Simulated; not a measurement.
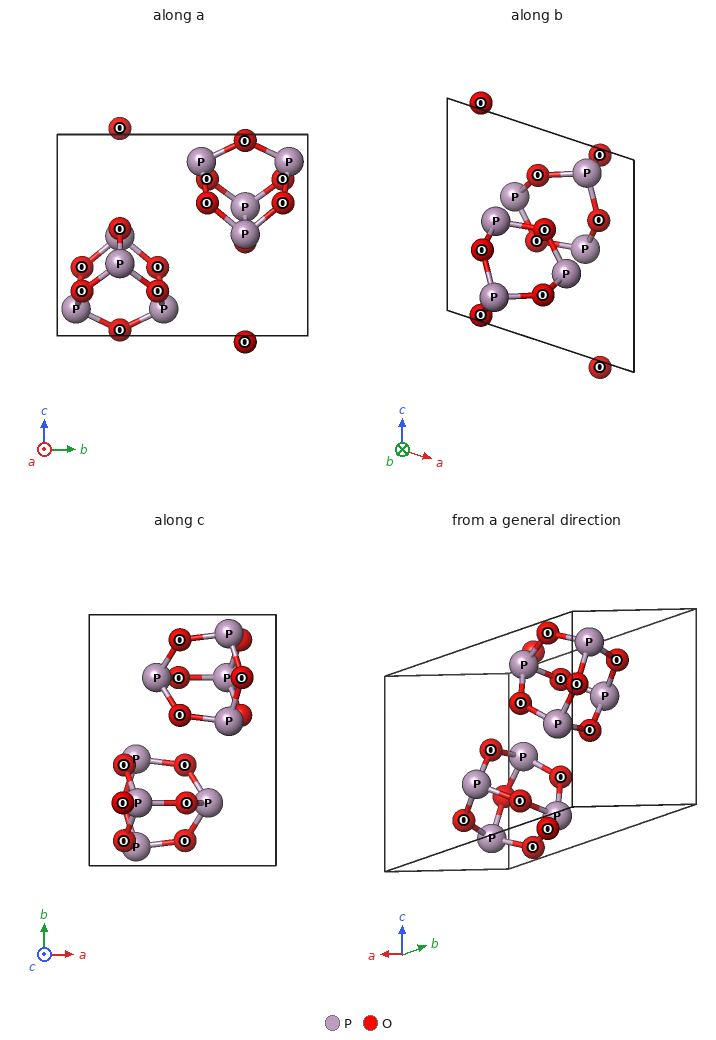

An orthographic ball-and-stick view of the structure, along the a axis, along the b axis, along the c axis and from a general direction. The lines enclose the conventional unit cell; boundary atoms appear with their images.

Cell constants: a = 6.661 Å, b = 8.487 Å, c = 7.184 Å, α = 90.00°, β = 108.35°, γ = 90.00°.

Question: Find the formula by counting the atoms in the cell.

Answer: P2O3. The cell holds 8 P, 12 O, counting shared atoms by their share.

Question: How many neighbours does O have, and of what kind?

Answer: Two P in a bent arrangement at about 1.7 Å.

Question: Describe the bonded network.

Answer: The bonds build separate P4O6 groups.

It goes back to a structure listed in the Materials Project. Earlier steps of the study may have refined or changed the cell and positions. It was run through an electronic-structure code as a DFT input.

Cost: a run of the calculation behind this (20 atoms in its input) took 47 s on one thread of AMD EPYC 9R45 (Zen 5). The host was shared, and the program was a development build.
